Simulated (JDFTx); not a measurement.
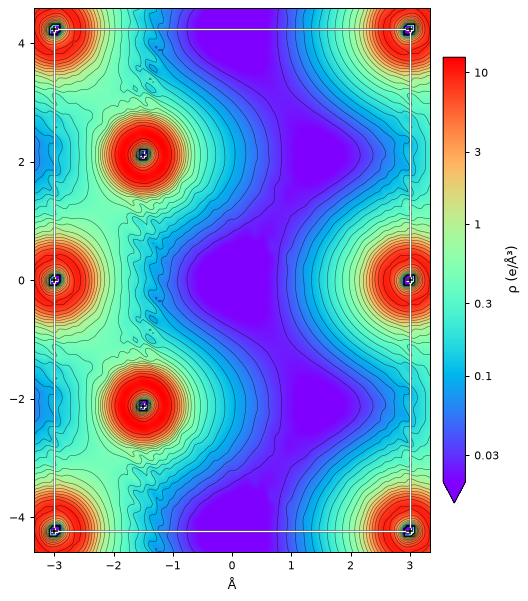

The valence electron density on a plane through atoms (crosses mark nuclei in the plane).

These are results of Kohn-Sham DFT of a periodic cell, PBE, PseudoDojo-SR-PBE-0.5-standard in JDFTx, not measurements.

Candidates:
A. GaSb, a = 5.99 Å, b = 5.99 Å, c = 5.99 Å, α = 90.00°, β = 90.00°, γ = 90.00°. Space group F-43m; computed pressure about 6 GPa in this cell.
B. CsI, a = 7.91 Å, b = 7.91 Å, c = 7.91 Å, α = 90.00°, β = 90.00°, γ = 90.00°. Space group Fm-3m; a structure from a database of computed crystals, not necessarily the ambient phase.
C. TiS$_{2}$, a = 3.41 Å, b = 3.41 Å, c = 5.70 Å, α = 90.00°, β = 90.00°, γ = 120.00°. Space group P-3m1.

Question: Which candidate gave the map?

Answer: Candidate A: GaSb on the (011) plane of the conventional cell, which holds Sb and Ga. Ga–Sb (2.60 Å): ρ at the midpoint is about 0.46 e/Å³.

Timing: 3 timed runs behind this (PBE equation of state; inputs of 2 to 3 atoms) needed 2 to 5 min of wall time each, on one thread of Arm Neoverse V1 or Intel Xeon Platinum 8488C (Sapphire Rapids). The hosts were shared with other jobs, which can slow a run.
